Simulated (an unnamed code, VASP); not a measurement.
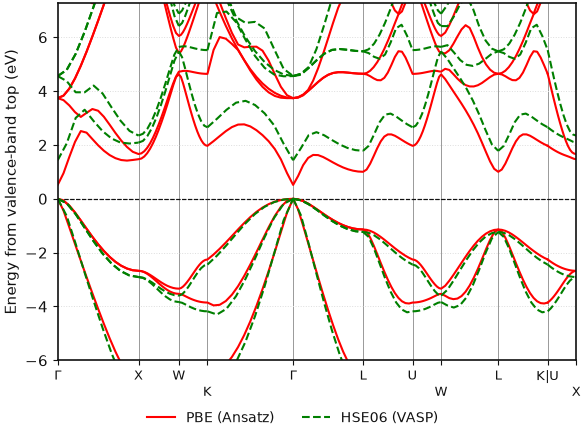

Band structures of zincblende GaAs, space group F-43m (No. 216), 2 atoms in the primitive cell (cubic a = 5.654 Å), by two methods on the same cell. Each is counted from its own valence-band top.

Question: What changes from one method to the other?

Answer: PBE (unnamed code) gives a gap of 0.52 eV along the path and HSE06 (VASP) gives a gap of 1.43 eV along the path.

Settings. PBE (unnamed code): unnamed-code PAW polarizable, no spin polarisation, no spin-orbit coupling, 8×8×8 k mesh, 420 eV cutoff, Fermi-Dirac smearing of 0.05 eV (unnamed code). HSE06 (VASP): VASP PAW PBE potentials, release 64 (As, Ga_d), no spin polarisation, no spin-orbit coupling, 6×6×6 k mesh, 520 eV cutoff, Gaussian smearing of 0.02 eV (VASP).

Bands are joined in order of energy. The two runs differ in program as well. Spin-orbit coupling is left out, which matters for As. LDA, GGA and most meta-GGA functionals understate gaps. HSE06 (VASP): the PAW data sets were made with another functional. HSE06 (VASP): the k mesh is thin for exact exchange.

How long it took:

|  | unnamed code | VASP |
| --- | --- | --- |
| wall time | 2.9 s | not given |
| run on | 2 threads | 4 cores (one MPI rank each) |
| processor | Arm Neoverse V2 | Intel Xeon Platinum 8259CL (Skylake/Cascade Lake) |
| launch command | `dft run input.yaml --threads 2 --pin off --max-ram 5120MiB --backend cpu --events-out ev --progress --plain --runs-dir out` | `mpirun -np 4 vasp_std > vasp.out` |

Each run was timed once on a host shared with other jobs, which can slow it. A run may also have computed things that aren't shown. The unnamed code was a development build.
